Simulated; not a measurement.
**Field-gradient calculation, with input and output: MoSi₂**

The run: field-gradient calculation of MoSi₂ (I4/mmm, 3 atoms in the cell). Method and program: DFT, PBE, PAW with the program's default frozen-core files, scalar-relativistic, no spin polarisation.

The structure derives from an entry of the Crystallography Open Database. Its volume is 0.94 times that of the source entry. It belongs to a series of runs on one base structure; here: volume scaled by 0.94, PAW files. Figures and captions count atoms from 1; the log counts them from 0 in places.

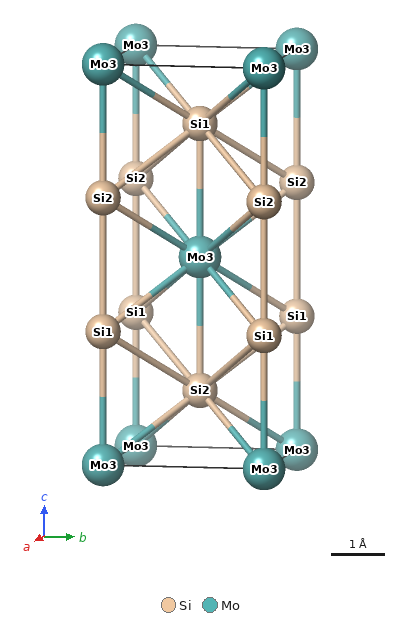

The structure as given in the input (ball-and-stick view of the cell 2 times as large as that of the calculation, set on its symmetry axes, seen slightly off an axis; atoms are numbered from 1 in the order of the input).

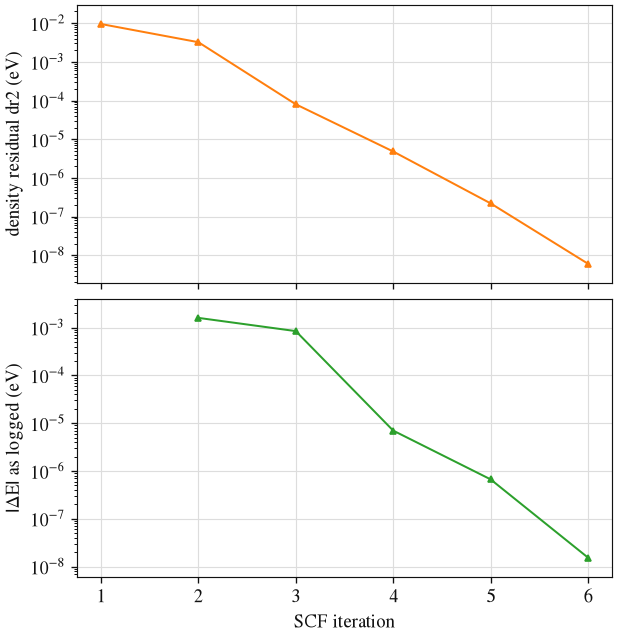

Convergence of the self-consistent field: density residual dr2 and size of the energy change against the SCF iteration. The residual falls at every step.

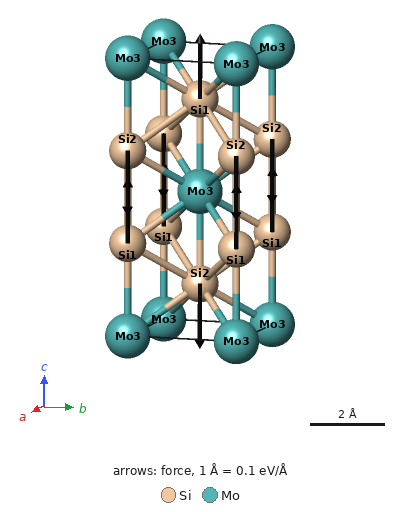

Forces on the atoms as black arrows (ball-and-stick view of the cell 2 times as large as that of the calculation, set on its symmetry axes, seen slightly off an axis; atoms are numbered from 1 in the order of the input). The largest act on Si1, Si2 (0.18 eV/Å). The geometry is not a stationary point of this energy.

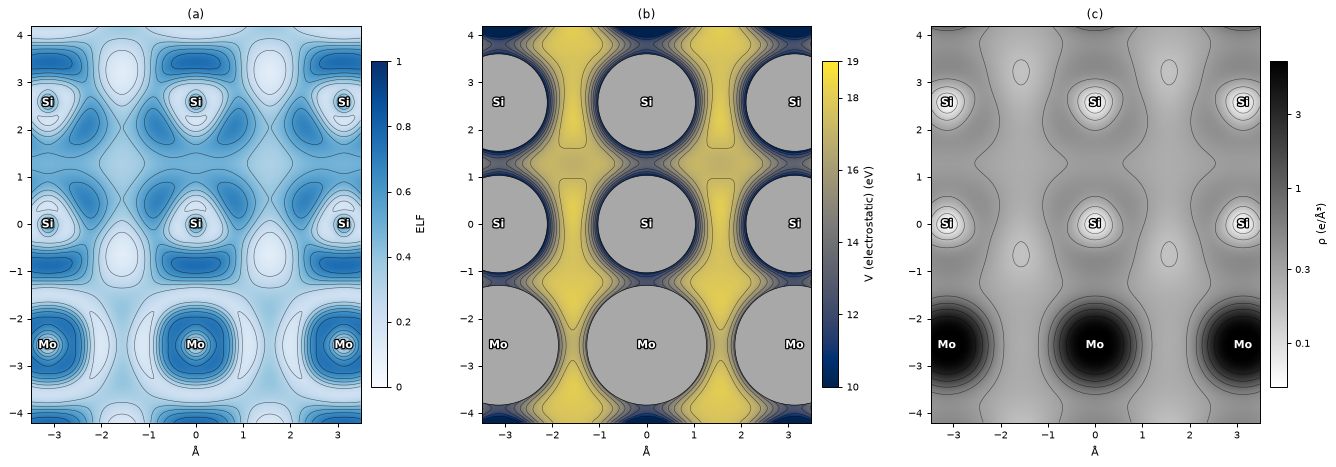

(a) ELF; (b) electrostatic potential energy of an electron; (c) valence electron density on the (010) plane of the conventional cell. Grey discs, where drawn, cover atomic cores. The section cuts through Si and Mo sites. Si–Si (2.57 Å): ρ is about 0.34 e/Å³ halfway, a local maximum along the line; the ELF is about 0.45 at the midpoint. Si–Mo (2.56 Å): ρ at the midpoint is about 0.43 e/Å³; the ELF is about 0.40 at the midpoint. Away from the nuclei the density in this plane falls to 0.17 e/Å³ at its lowest. The strong features right at Mo lie inside the PAW spheres (semicore, d or f shells) and say nothing about bonding. Outside the cores the potential energy rises away from the atoms and is highest about 1.6 Å from the nearest atoms; outside the discs it spans about 8 eV, and its zero is arbitrary. The fields are those of the smooth PAW valence density.

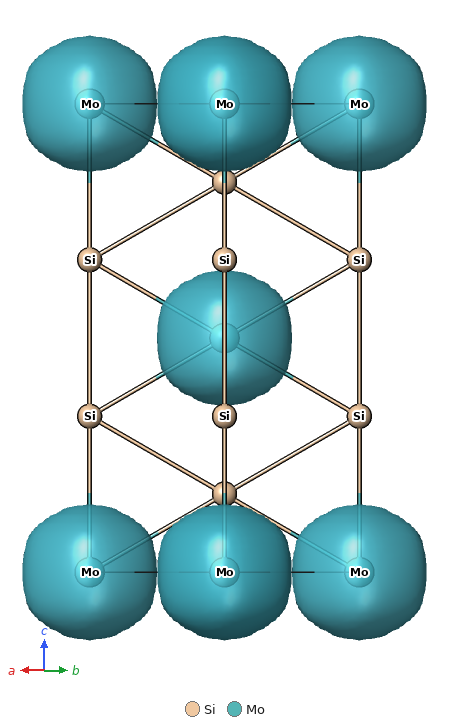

Isosurface of the valence electron density at 0.5 e/Å³ (cyan), seen along [110]. Sticks mark near contacts. The outline is the cell set on symmetry axes. At this value the density breaks into separate islands; it holds about 50 % of the electrons treated as valence (semicore included). It is pinched off along the Si–Si (2.56 Å) and Si–Mo (2.56 Å) contacts. On the grid the lowest density along these lines, outside the cores, is 0.36 e/Å³ (Si–Si, 2.56 Å) and 0.42 e/Å³ (Si–Mo, 2.56 Å).

These pictures come from the run below.

## The input
```yaml
crystal:
  lattice:
    - [-1.5673377739, 1.5673377739, 3.8502632003]
    - [1.5673377739, -1.5673377739, 3.8502632003]
    - [1.5673377739, 1.5673377739, -3.8502632003]
  atoms:
    - { symbol: Si, position: [0.333, 0.333, 0.0] }
    - { symbol: Si, position: [0.667, 0.667, 0.0] }
    - { symbol: Mo, position: [0.0, 0.0, 0.0] }
kpoints:
  mp_grid: { grid: [12, 12, 16] }
scf:
  occupations: { method: fermi_dirac, width: 0.03 }
hamiltonian:
  xc: pbe
  pseudopotentials: { kind: paw }
output:
  forces: true
  stress: true
  eigenvalues: true
  efg: { contact_densities: true }
  write_density: true
  write_potential: true
  elf: true
  volumetric_format: npy
```

Run as:
```bash
dft run input.yaml --threads 1 --pin off --max-ram 6144MiB --backend cpu --events-out ev --progress --plain --runs-dir out
```

## The program's output
```
Warning: crystal.symmetry: narrowed to the stabiliser of the k-point mesh — unitary ops 16 → 4; excluded 12 operations that carry a point of the 12×12×16 mesh (shift [0, 0, 0]) off the mesh (the run samples exactly the mesh kpoints.mp_grid names, as under crystal.symmetry.detect: false, and its converged state has the mesh's symmetry, not the crystal's; ε∞, the Born charges and the force constants of a linear response (`dielectric:` by the response, `phonons.method: dfpt`) are averaged over those of the crystal's operations that the state keeps within a tolerance, where `mesh_tensors`, `unaveraged_element` or `gamma_mean_max_change_ev_ang2` stands beside them; a row that `dielectric.field_direction` solves alone is averaged likewise, with nothing beside; a Γ-centred mesh of equal divisions is mapped onto itself by every operation and keeps the whole group, as does a half-shifted one under kpoints.further_shifts: images)
Mo: output.efg is read without spin–orbit coupling, which moves field gradients at and beside such atoms by some per cent and up to a factor of two; PAW files take it under magnetization.noncollinear and magnetization.spin_orbit
Engine: dft, aarch64-unknown-linux-gnu
Pseudopotentials: kind: paw
Pseudopotential: Si, paw, valence charge 4, recommended cutoff 420 eV (normal), Si.paw
Pseudopotential: Mo, paw, valence charge 14, recommended cutoff 420 eV (normal), Mo.paw
Functional definition: PBE
  parameter kappa = 0.804
  parameter beta = 0.06672455060314922
  exchange = pbe_x(kappa = kappa, mu = beta*pi^2/3)
  correlation = pbe_c(beta = beta)
Crystal: 3 atoms, lattice volume = 37.833 Å³
Basis set: ecut = 420 eV, 761 PW (Γ), exchange–correlation on 60×60×60 points (8 copies of the dense FFT grid, shifted against one another)
Bands: 15, of which v1, the nominal top of the filled ones, is band 11 counted from 1 (10 counted from 0)
Symmetry: 4 space group operations
k-points: 632 of 2304
Non-local potential: Si, projectors of the file, l = 0: 2, l = 1: 2, l = 2: 2
Non-local potential: Mo, projectors of the file, l = 0: 3, l = 1: 2, l = 2: 2, l = 3: 1
PAW form: soft (Blöchl's): semilocal exchange-correlation on the pseudo side does not see the compensation charge
PAW one-centre angular grid: Si, 110 points (default); XC on 64 Gauss nodes
PAW one-centre angular grid: Mo, 590 points (default); XC on 64 Gauss nodes
Initial density: superposition of atomic densities (neutral atoms: chi_scale 0, normalization atom), corrected by the library's trained network
Initial wavefunctions: pseudopotential atomic-orbital guess
Functional: x = pbe(κ = 0.804, μ = 0.2195149727645171), c = pbe(β = 0.06672455060314922)
SCF iter   1: F=—  HF=-6228.976169 eV  |F-HF|=—  |Δ(HF+E_count)|=         —  Δρ=5.01e-3  dr2=9.50e-3  ethr=1.77e-3  ⟨swp⟩=5.9  Hψ=56066  notcnv=0
preconditioner: auto → Kerker (q_TF=auto, 2.493 Å⁻¹)  [metal: Δε(μ)=0.011 eV  Ē_g=8.143 eV  σ=0.030 eV  W_gap=0.09  n_scr=10 (ndim 8)  ℏωp=22.6 eV  f_vac=0.000  D(μ)=0.22/eV (n_scr^D=0)]
SCF iter   2: F=—  HF=-6228.974580 eV  |F-HF|=—  |Δ(HF+E_count)|=   1.59e-3  Δρ=2.80e-3  dr2=3.22e-3  ethr=4.32e-5  ⟨swp⟩=1.3  Hψ=14819  notcnv=0
SCF iter   3: F=—  HF=-6228.973739 eV  |F-HF|=—  |Δ(HF+E_count)|=   8.41e-4  Δρ=3.68e-4  dr2=8.01e-5  ethr=1.46e-5  ⟨swp⟩=2.5  Hψ=15173  notcnv=0
SCF iter   4: F=—  HF=-6228.973732 eV  |F-HF|=—  |Δ(HF+E_count)|=   6.98e-6  Δρ=1.35e-4  dr2=4.83e-6  ethr=3.64e-7  ⟨swp⟩=2.5  Hψ=13815  notcnv=0
SCF iter   5: F=—  HF=-6228.973731 eV  |F-HF|=—  |Δ(HF+E_count)|=   6.67e-7  Δρ=2.37e-5  dr2=2.21e-7  ethr=2.20e-8  ⟨swp⟩=2.2  Hψ=13784  notcnv=0
SCF iter   6: F=-6228.973731 eV  HF=-6228.973731 eV  |F-HF|=2.77e-9  |Δ(HF+E_count)|=   1.54e-8  Δρ=4.23e-6  dr2=6.09e-9  ethr=4.55e-10  ⟨swp⟩=8.4  Hψ=58840  notcnv=0
SCF 1 converged in 6 iterations: F = -6228.973731 eV  dr2 = 6.09e-9
  greatest PAW one-centre occupation: 0.998 electrons in one spin orbital (limit 2), on the Mo atom at site 2 (counted from 0), in its partial waves of l = 0
SCF converged after 6 iterations
Free energy (F): -6228.973731 eV
Harris-Foulkes:  -6228.973731 eV  (|F-HF|=2.77e-9)
Internal energy: -6228.973079 eV  (E = F + TS)
E sigma→0 (E₀):  -6228.973405 eV
Entropy (-TS):   -0.000652 eV (-0.217 meV/atom)
Fermi energy:    17.193552 eV
--- Per-component energies (eV) ---
  E_band       = -23.176115
  E_kinetic    = 537.419629
  E_local      = -1104.948667  (includes V_loc(G=0)·N_el)
  E_nonlocal   = 193.746524
  E_hartree    = 416.022917
  E_xc         = -300.767202
  E_vxc        = -331.867423  (∫ρ·V_xc dr)
  E_paw        = -4227.340640  (= ΣΔE_a)
  E_vpaw       = -149.569770  (= ΣTr[D̂ρ^β])
  E_aug_tail   = 0.000049  (compensation charges beyond the density's cutoff)
  E_ewald      = -1743.105689
  E_smearing   = -0.000652  (= −TS)
  E_closure    = -0.000000  (closes the sum)
  Σ components = -6228.973731   (vs F -6228.973731, Δ=0.00e0)
--- Forces (eV/Å), atoms counted from 1 ---
  atom   1  Si     0.00082814     0.00082814     0.18105591
  atom   2  Si    -0.00082814    -0.00082814    -0.18105591
  atom   3  Mo    -0.00000000    -0.00000000     0.00000000
  max |Σ_I F_I| component: 2.96e-31 eV/Å
--- Stress (GPa, compression-positive) ---
       17.401457       0.024611      -0.007960
        0.024611      17.401457      -0.007960
       -0.007960      -0.007960      18.190704
  P = ⅓ Tr σ = 17.6645 GPa (176.645 kbar)
--- PAW observables at the nuclei: V_zz in 10²¹ V/m², potentials from the cell's mean, atoms counted from 1 ---
  atom   1  Si V_zz =    -1.344637   η = 0.0024   by run symmetry: allowed
            electrostatic potential = -1369.695053 V   contact ρ = 12810.064165 e/Å³
  atom   2  Si V_zz =    -1.344637   η = 0.0024   by run symmetry: allowed
            electrostatic potential = -1369.695053 V   contact ρ = 12810.064165 e/Å³
  atom   3  Mo V_zz =    -6.621587   η = 0.0094   by run symmetry: allowed
            electrostatic potential = -6359.497970 V   contact ρ = 595250.688070 e/Å³
--- Band table (eV; the first three rows and the last of 632) ---
  k-point 0: bands = ["-43.4860", "-17.6969", "-17.5587", "-17.5578", "3.2233", "10.4347", "13.7957", "13.8514", "14.3354", "14.3357", "17.6114", "20.0523", "20.6568", "20.9985", "20.9989"]
  k-point 1: bands = ["-43.4841", "-17.6944", "-17.5701", "-17.5691", "3.3513", "10.5517", "13.2382", "13.8955", "13.9906", "14.9265", "17.1248", "20.2591", "20.3817", "20.8311", "21.0620"]
  k-point 2: bands = ["-43.4788", "-17.6873", "-17.6045", "-17.5987", "3.7277", "10.8712", "12.6029", "13.2093", "14.0314", "15.5529", "16.0230", "19.8054", "20.7745", "20.8766", "21.2039"]
  k-point 631: bands = ["-43.4851", "-17.7306", "-17.5608", "-17.5599", "5.1742", "6.8162", "13.3184", "14.7034", "16.5301", "16.5307", "16.6569", "16.6570", "17.7653", "22.0590", "23.0928"]
```

## File rho_z.tsv
```
# z_ang	rho[e/angstrom^3]
# format = dft-planar-average/11
# lattice	-1.567337774	1.567337774	3.850263200
# lattice	1.567337774	-1.567337774	3.850263200
# lattice	1.567337774	1.567337774	-3.850263200
# sites	3
# site	14	0.000000000	0.000000000	2.564275291
# site	14	0.000000000	0.000000000	5.136251109
# site	42	0.000000000	0.000000000	0.000000000
0.000000	8.964735e-1
0.148090	8.896015e-1
0.296180	8.688923e-1
0.444270	8.343120e-1
0.592361	7.865194e-1
0.740451	7.275412e-1
0.888541	6.610042e-1
1.036631	5.916750e-1
1.184721	5.245458e-1
1.332811	4.639454e-1
1.480901	4.129433e-1
1.628992	3.730512e-1
1.777082	3.442390e-1
1.925172	3.253523e-1
2.073262	3.148426e-1
2.221352	3.114896e-1
2.369442	3.148426e-1
2.517532	3.253523e-1
2.665623	3.442390e-1
2.813713	3.730512e-1
2.961803	4.129433e-1
3.109893	4.639454e-1
3.257983	5.245458e-1
3.406073	5.916750e-1
3.554163	6.610042e-1
3.702254	7.275412e-1
3.850344	7.865194e-1
3.998434	8.343120e-1
4.146524	8.688923e-1
4.294614	8.896015e-1
```

## File v_z.tsv
```
# z_ang	v_es[eV]	v_tot[eV]
# format = dft-planar-average/11
# xc	pbe
# density_cutoff_ev	1680
# datasets	Si=:simpson_from_first_knot:soft	Mo=:simpson_from_first_knot:soft
# lattice	-1.567337774	1.567337774	3.850263200
# lattice	1.567337774	-1.567337774	3.850263200
# lattice	1.567337774	1.567337774	-3.850263200
# sites	3
# site	14	0.000000000	0.000000000	2.564275291
# site	14	0.000000000	0.000000000	5.136251109
# site	42	0.000000000	0.000000000	0.000000000
0.000000	-5.896363e0	-2.061589e1
0.148090	-5.658450e0	-2.033288e1
0.296180	-4.954050e0	-1.949285e1
0.444270	-3.811175e0	-1.812396e1
0.592361	-2.276190e0	-1.627483e1
0.740451	-4.121051e-1	-1.401584e1
0.888541	1.703116e0	-1.144729e1
1.036631	3.975892e0	-8.708618e0
1.184721	6.292930e0	-5.969166e0
1.332811	8.519917e0	-3.395448e0
1.480901	1.051401e1	-1.120963e0
1.628992	1.215742e1	7.625529e-1
1.777082	1.339644e1	2.206201e0
1.925172	1.424892e1	3.208941e0
2.073262	1.475438e1	3.797939e0
2.221352	1.492355e1	3.992196e0
2.369442	1.475438e1	3.797939e0
2.517532	1.424892e1	3.208941e0
2.665623	1.339644e1	2.206201e0
2.813713	1.215742e1	7.625529e-1
2.961803	1.051401e1	-1.120963e0
3.109893	8.519917e0	-3.395448e0
3.257983	6.292930e0	-5.969166e0
3.406073	3.975892e0	-8.708618e0
3.554163	1.703116e0	-1.144729e1
3.702254	-4.121051e-1	-1.401584e1
3.850344	-2.276190e0	-1.627483e1
3.998434	-3.811175e0	-1.812396e1
4.146524	-4.954050e0	-1.949285e1
4.294614	-5.658450e0	-2.033288e1
```

## Results in brief

```json
{"quantity": "outcome", "value": "converged"}
{"quantity": "space group (tolerance 0.01 Å)", "value": "I4/mmm (139)"}
{"quantity": "electrons treated", "value": "22"}
{"quantity": "free energy", "value": "−6228.9737 eV"}
{"quantity": "Fermi energy", "value": "17.194 eV"}
{"quantity": "pressure", "value": "17.66 GPa"}
{"quantity": "field gradient V_zz (10²¹ V/m²)", "value": "Si −1.34, Si −1.34, Mo −6.62"}
{"quantity": "largest force (length of the vector)", "value": "0.181 eV/Å"}
{"quantity": "hardware", "value": "1 thread of Arm Neoverse V1, 24 GiB of memory available, shared host"}
{"quantity": "wall time", "value": "34 s"}
{"quantity": "peak memory", "value": "0.6 GiB"}
```

Warnings of the run: the field gradients leave out spin–orbit coupling; the k-point mesh lowers the symmetry that the run can use. The cell is under a pressure of 17.7 GPa at this level, so it is not at its volume of zero pressure.
